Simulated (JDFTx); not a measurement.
**Energy of GaSb along an even scaling of the cell**

System: GaSb (F-43m, 2 atoms in the cell).
Method: Kohn-Sham DFT of a periodic cell, PBEsol, PseudoDojo-SR-PBEsol-0.4.1-standard, no spin polarisation (JDFTx 1.7.0 (patched build)).

The 7 runs differ only in the geometry, by an even scaling of the cell at fixed fractional positions. The structure derives from an entry of the Crystallography Open Database.

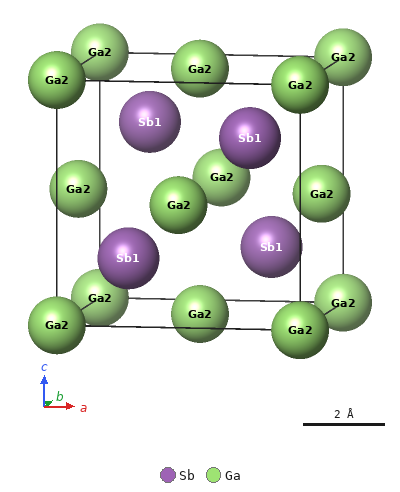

Figure 1. The structure of run 4 (spheres-only view of the cell 4 times as large as that of the calculation, set on its symmetry axes, seen slightly off an axis; atoms are numbered from 1 in the order of the input). An atom can appear more than once, as a periodic image.

### Input of run 4
```
lattice \
    0.0000000000     5.7806722152     5.7806722152 \
    5.7806722152     0.0000000000     5.7806722152 \
    5.7806722152     5.7806722152     0.0000000000
coords-type Lattice
ion Sb     0.7500000000     0.7500000000     0.7500000000 1
ion Ga     0.0000000000     0.0000000000     0.0000000000 1

ion-species pseudo/Sb.upf
ion-species pseudo/Ga.upf
elec-cutoff 40 320
elec-ex-corr gga-PBEsol
kpoint-folding 8 8 8
elec-smearing Fermi 0.0018374661
elec-n-bands 21
electronic-SCF nIterations 100 energyDiffThreshold 1e-09
electronic-minimize nIterations 30 energyDiffThreshold 1e-7
forces-output-coords Cartesian

dump-name run.$VAR
dump End Ecomponents EigStats BandEigs Kpoints Forces Stress ElecDensity Dtot KEdensity
```

Command:
```bash
jdftx -c 1 -i GaSb.in -o GaSb.out
```

Lattice vectors (Å) and fractional positions of run 4:
```
   0.000000    3.059000    3.059000
   3.059000    0.000000    3.059000
   3.059000    3.059000    0.000000
Sb  0.750000  0.750000  0.750000
Ga  0.000000  0.000000  0.000000
```

Run 6 differs from it as follows:
```diff
-    0.0000000000     5.7806722152     5.7806722152 \
-    5.7806722152     0.0000000000     5.7806722152 \
-    5.7806722152     5.7806722152     0.0000000000
+    0.0000000000     5.8567424153     5.8567424153 \
+    5.8567424153     0.0000000000     5.8567424153 \
+    5.8567424153     5.8567424153     0.0000000000
```

### Results, with one run withheld

| run | volume per atom (Å³) | free energy per atom, from the lowest run given (meV) | pressure (GPa) | gap on the mesh (eV) |
| --- | --- | --- | --- | --- |
| 1 | 26.907 | 17.32 | 3.47 | 0.42 |
| 2 | 27.480 | 7.15 | 2.10 | 0.27 |
| 3 | 28.052 | 1.56 | 0.90 | 0.12 |
| 4 | 28.625 | 0.00 | −0.15 | 0.00 |
| 5 | 29.197 | 2.03 | −1.11 | 0.00 |
| 6 | 29.770 | ? | ? | ? |
| 7 | 30.342 | 15.53 | −2.74 | 0.00 |

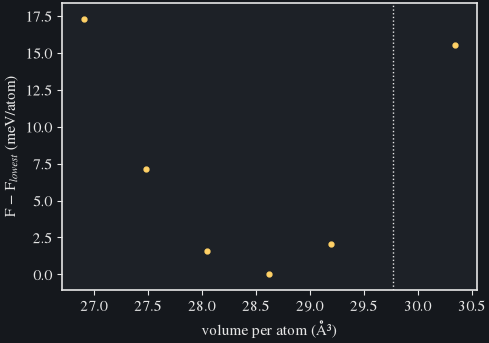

Figure 2. Free energy per atom of the runs given; the dotted line marks run 6.

What should run 6 give?

A cubic polynomial in V^(−2/3) (the Birch–Murnaghan form), fitted to the 6 runs given, misses them by at most 0.01 meV per atom. With x = V^(−2/3) − 0.10744 Å⁻², it reads F = 0.15636 + 808.61 x + 8.9745e+05 x² + 2.3774e+06 x³ (meV per atom). At run 6 it gives 7.34 meV per atom, and the run itself gives 7.32. The slope of the fit gives a pressure −dF/dV of −1.90 GPa there, and the run prints −1.97 GPa. The two needn't agree exactly: the fit is approximate, and the printed stress carries an error of its own. The fit has its minimum at 28.575 Å³ per atom, where V d²F/dV² gives 51 GPa: the bulk modulus at this level, since symmetry fixes the shape and the positions. The gap on the mesh lies between 0.00 eV (run 4) and 0.42 eV (run 1); run 6 has 0.00 eV. These are gaps of this functional on this mesh, which can miss the band edges; they aren't the measured gap.

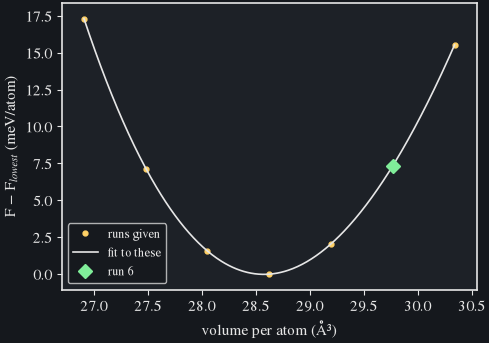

Figure 3. The fit and the withheld run.

### Some lines of the output (run 6)
```
[...]
unit cell volume = 401.789
     Etot =     -147.4992866998764214
        F =     -147.4993064804588414
	HOMO-LUMO gap: +0.009905
	Optical gap  : +0.040246 at state 1 ( [ +0.000000 +0.000000 +0.125000 ] spin 0 )
```

Time and hardware: 7 timed runs behind this (PBEsol equation of state; inputs of 2 atoms) took 4.2 to 4.8 min of wall time each (median 4.5 min), on one thread of Arm Neoverse N1. The hosts were shared, so the times are rough.
